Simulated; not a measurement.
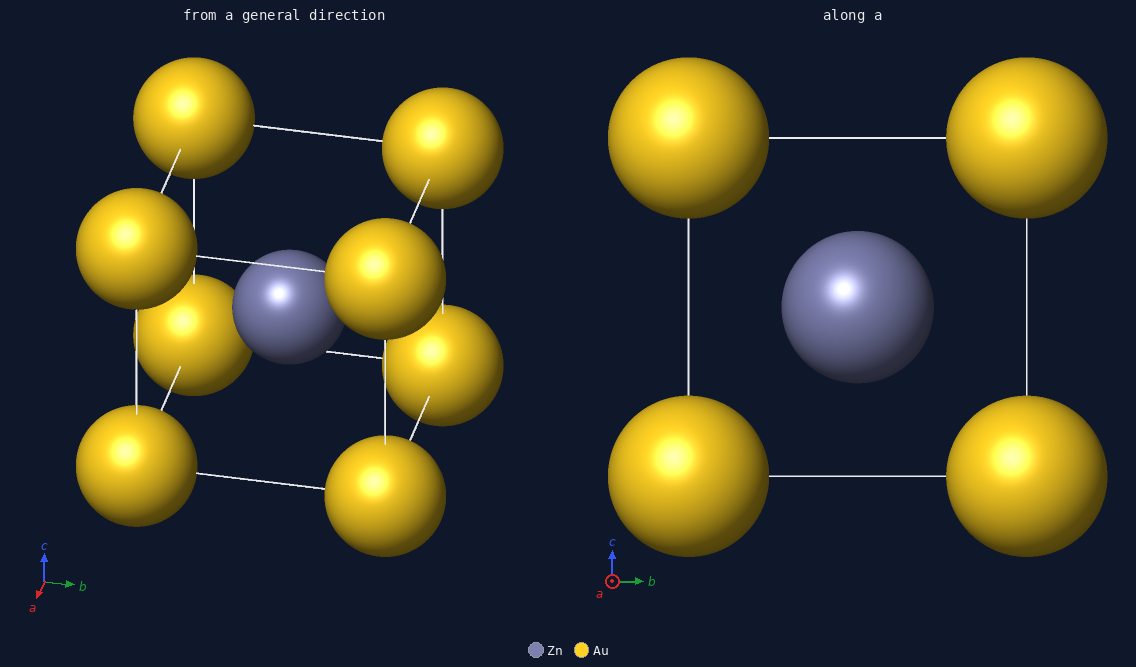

We look at a spheres-only model of the crystal from a general direction and along the a axis. Atoms at the boundary of the conventional unit cell (the box) are drawn once for each face, edge or corner they touch.

Determine the stoichiometry.

Answer. ZnAu. The cell holds 1 Zn, 1 Au, counting shared atoms by their share.

Which of the Bravais lattices applies?

Answer. Primitive cubic.

Which space group does it belong to?

Answer. Pm-3m (No. 221), with Zn on 1b and Au on 1a.

What structure family is shown?

Answer. Caesium chloride (CsCl, B2) type.

The model was built from a structure as deposited in the Crystallography Open Database. The cell was then strained or its atoms displaced on purpose. It was run through an electronic-structure code as a DFT input.

The run behind this (2 atoms in its input) took 4.9 s (wall time) on one thread (processor not recorded). The program was a development build.
